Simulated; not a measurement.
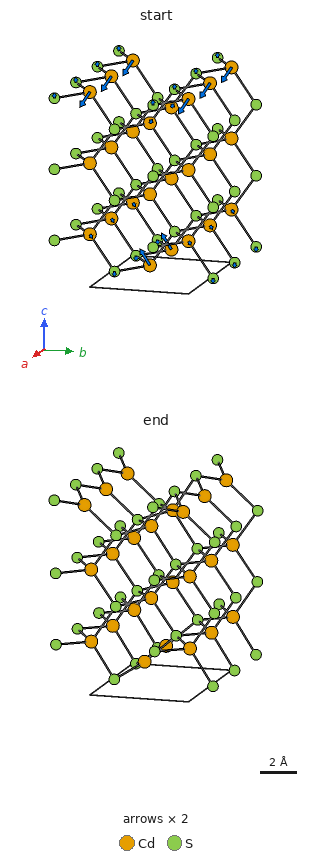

The structure of a slab of composition CdS (cut from the F-43m phase) before (top) and after (bottom) a relaxation, at one scale. The blue arrows give the displacements, magnified 2 times.

A ball-and-stick model of the 2 × 1 repeat of the cell, outlined in the plane, without the vacuum, seen slightly off an axis.

Case: (1 1 0) slab, atoms relaxed. The slab is the (1 1 0) face of CdS.

These are results of an electronic-structure code, DFT PBEsol, scalar-relativistic, plane waves, PAW, not measurements.

Input file:
```yaml
crystal:
  lattice:
    - [4.1183285486, 0.0, 0.0]
    - [0.0, 5.8241960877, 0.0]
    - [0.0, 0.0, 25.2958213715]
  atoms:
    - { symbol: Cd, position: [0.5, 0.5, 0.2964916573] }
    - { symbol: S, position: [0.0, 0.25, 0.2964916573] }
    - { symbol: Cd, position: [0.0, 0.0, 0.3778949944] }
    - { symbol: S, position: [0.5, 0.75, 0.3778949944] }
    - { symbol: Cd, position: [0.5, 0.5, 0.4592983315] }
    - { symbol: S, position: [0.0, 0.25, 0.4592983315] }
    - { symbol: Cd, position: [0.0, 0.0, 0.5407016685] }
    - { symbol: S, position: [0.5, 0.75, 0.5407016685] }
    - { symbol: Cd, position: [0.5, 0.5, 0.6221050056] }
    - { symbol: S, position: [0.0, 0.25, 0.6221050056] }
    - { symbol: Cd, position: [0.0, 0.0, 0.7035083427] }
    - { symbol: S, position: [0.5, 0.75, 0.7035083427] }
basis:
  ecutwfc: 420
kpoints:
  mp_grid: { grid: [7, 5, 1] }
hamiltonian:
  xc: pbesol
scf:
  occupations: { method: gaussian, width: 0.05 }
output:
  forces: true
  eigenvalues: true
relax:
  adjacent_minimum: "off"
  f_tol: 0.02
  max_steps: 60
efield:
  axis: 3
  dipole_correction: true
```

Question: What changed between the two?

Answer: The largest moves relative to the structure's centre, 0.58 Å, are those of Cd1 and Cd11. Cd11 goes at 33° to the normal (−c side). Largest moves by element: Cd 0.58 Å, S 0.17 Å. The cell doesn't change. Some distances before and after: Cd11–S12 2.522 → 2.447 Å, Cd1–S4 2.522 → 2.474 Å, Cd3–S6 2.522 → 2.569 Å, Cd7–S10 2.522 → 2.546 Å. Among the angles between lasting bonds that change: Cd1–S2–Cd3 109.5° → 91.9°, Cd1–S4–Cd5 109.5° → 96.1°, S2–Cd1–S4 109.5° → 121.9°. The energy falls by 0.819 eV per cell of the calculation in 5 geometry steps. The largest force component goes from 0.97 to 0.016 eV/Å. The run took about 8 core-minutes on a shared host.
